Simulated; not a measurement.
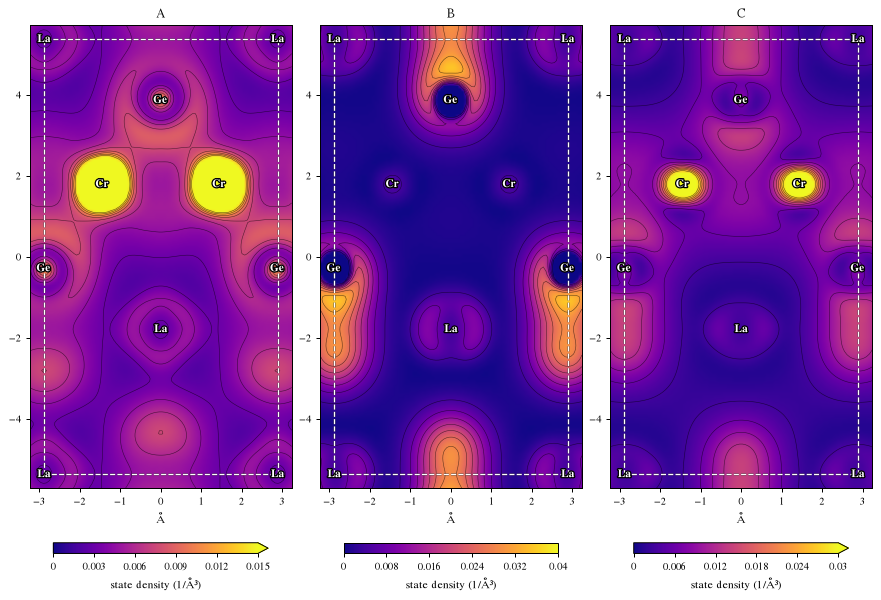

LaCrGe3: densities of the states in three energy windows, on the (110) plane of the conventional cell.

Space group P6_3/mmc; not relaxed (largest force 0.3 eV/Å); spin-polarised. Net moment 2.7 μB in the 10-atom cell of the calculation; other magnetic orders weren't tried.

Level of theory: DFT PBE, scalar-relativistic, plane waves, PAW.

Core electrons are frozen (PAW), so the fields are smoothed inside the atomic spheres.

**The windows, about the Fermi level, are −11.9 to −10.1 eV, −6.1 to −4.0 eV and −4.0 to −2.0 eV. Which panel shows which?**

Panel A: −4.0 to −2.0 eV, the middle third of the occupied valence band, mainly Ge 4p (55 %), Cr 3d (25 %) and La 5d (15 %).
Panel B: −11.9 to −10.1 eV, a separate group of bands, mainly Ge 4s (60 %) and Ge 4p (15 %).
Panel C: −6.1 to −4.0 eV, the lower third of the occupied valence band, mainly Ge 4p (65 %) and Cr 3d (10 %).
The characters are Löwdin shares on a minimal set of atomic orbitals. At the bottom of an sp band the diffuse p orbitals of such a set take a share of s-like charge between the atoms, so the p share there is overstated.

Of two timed runs behind this (inputs of 10 atoms), the shorter took 57 s of wall time and the longer 2.1 min, on 2 threads of Arm Neoverse V1. Launch command: `dft run input.yaml --threads 2 --pin off --max-ram 4096MiB --backend cpu --events-out ev --progress --plain --runs-dir out`. The hosts were shared, and the program was a development build.
